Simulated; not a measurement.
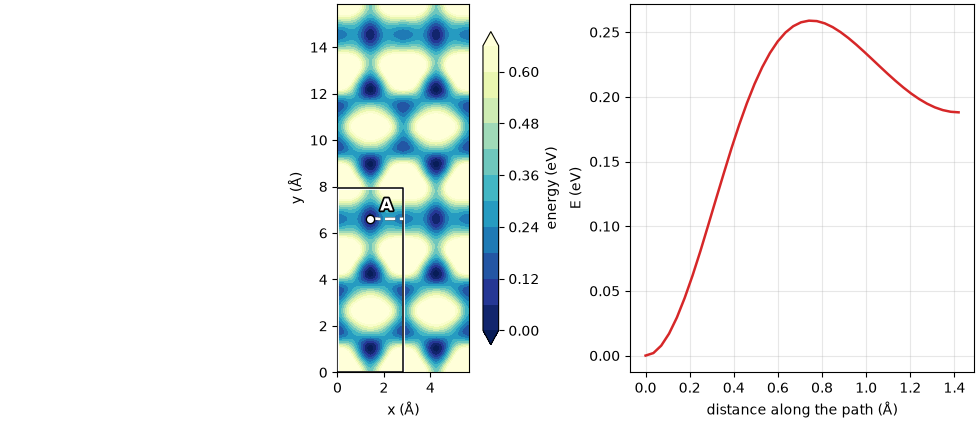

Cl on a Ti(110) slab cut from the P6/mmm phase, its upper half relaxed before the scan (9 atoms of substrate and one adsorbate in a 1 × 1 cell). Cl is moved over the surface cell; relaxed at each place: the height of the adsorbate's atoms; substrate rigid; the origin of the map has the adsorbate above Ti8. Places are given modulo a cell vector. The map is drawn in real space over the plane of the surface. The scan uses a 6 × 6 grid; 16 points were computed and 20 follow by symmetry. All energies are given in eV relative to the lowest grid point. With one adsorbate in each 1 × 1 cell, its nearest image is 2.8 Å away, so neighbouring adsorbates interact. The calculation used an electronic-structure code, DFT PBE, scalar-relativistic, plane waves, PAW. Settings: cutoff 420 eV, k-mesh 9×4×1, gaussian smearing 0.1 eV, no spin polarisation.

Drawn: filled contours, a line along the lowest path, the outline of one cell of the 2 × 2 shown, one colour for all values above the top of the scale, the energy along the path at the right, the start A. Between grid points the surface is interpolated.

**Describe the path and its barrier.**

The easiest path leads from the well at a fourfold hollow over a second-layer Ti atom, (3/6, 5/6) of the cell vectors to the well at a bridge site between two Ti atoms, (0/6, 5/6) of the cell vectors, about 0.19 eV higher. Its highest point lies about 0.26 eV above the bottom of the first well on the interpolated surface, at about (0.76, 0.83) of the cell vectors. Seen from the upper well the barrier is about 0.071 eV. This is the barrier on the constrained surface; relaxing the other coordinates would change it.

PAW datasets: the set soft_1.

A run of the calculation behind this (10 atoms in its input) took 7.3 min on 4 threads of Intel Xeon 6975P-C (Granite Rapids). The command was `dft run input.yaml --threads 4 --pin off --max-ram 12288MiB --backend cpu --events-out ev --progress --plain --runs-dir out`. The host was shared with other jobs. The program was a development build.
